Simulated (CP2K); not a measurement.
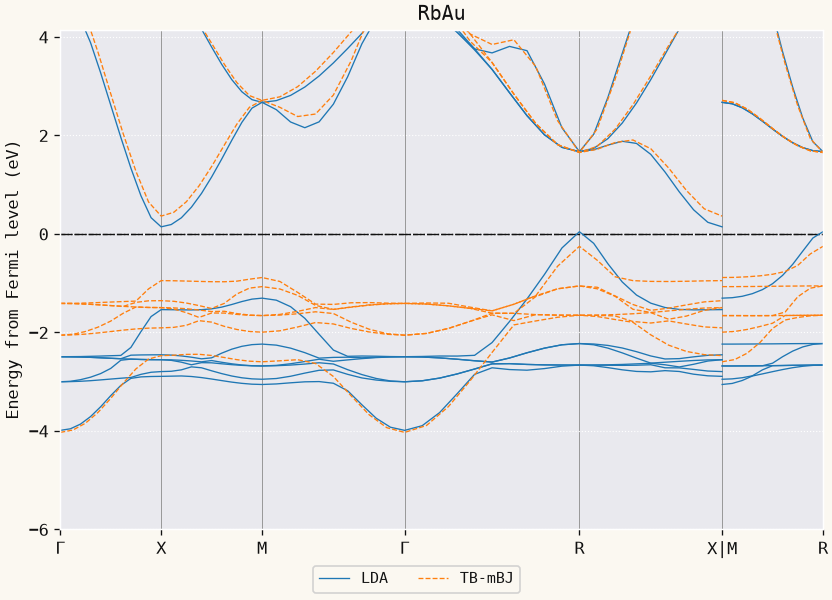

Band structures of CsCl-type RbAu, space group Pm-3m (No. 221), 2 atoms in the cell (cubic a = 4.098 Å), by two methods on the same cell. Each is counted from its own Fermi level.

### What changes from one method to the other?

LDA gives a gap of 0.10 eV along the path and TB-mBJ gives a gap of 0.61 eV along the path.

Settings. LDA: GTH_POTENTIALS Au GTH-PADE-q11, Rb GTH-PADE-q9; TZVP-MOLOPT-PBE-GTH basis, no spin polarisation, no spin-orbit coupling, 7×7×7 k mesh, Fermi-Dirac smearing of 0.05 eV (CP2K). TB-mBJ: POTENTIAL_UZH Au GTH-PBE-q11, Rb GTH-PBE-q9; TZVP-MOLOPT-PBE-GTH basis, no spin polarisation, no spin-orbit coupling, 7×7×7 k mesh, Fermi-Dirac smearing of 0.05 eV (CP2K).

The basis of atomic orbitals isn't converged, which shifts gaps and empty levels. Spin-orbit coupling is left out, which matters for Au. TB-mBJ: this is a model potential without an energy functional, so only levels have meaning. TB-mBJ: the potentials were made for another functional. LDA, GGA and most meta-GGA functionals understate gaps.

Wall-clock times with 2 atoms in the input: LDA band structure, 41 s; TB-mBJ band structure, 2.9 min. They ran on one thread of Arm Neoverse V1. Launch command: `OMP_NUM_THREADS=1 cp2k.psmp -i rbau_bands.inp -o rbau_bands.out`. The times give a sense of scale, and aren't a controlled comparison. The hosts were shared, so the times are rough.
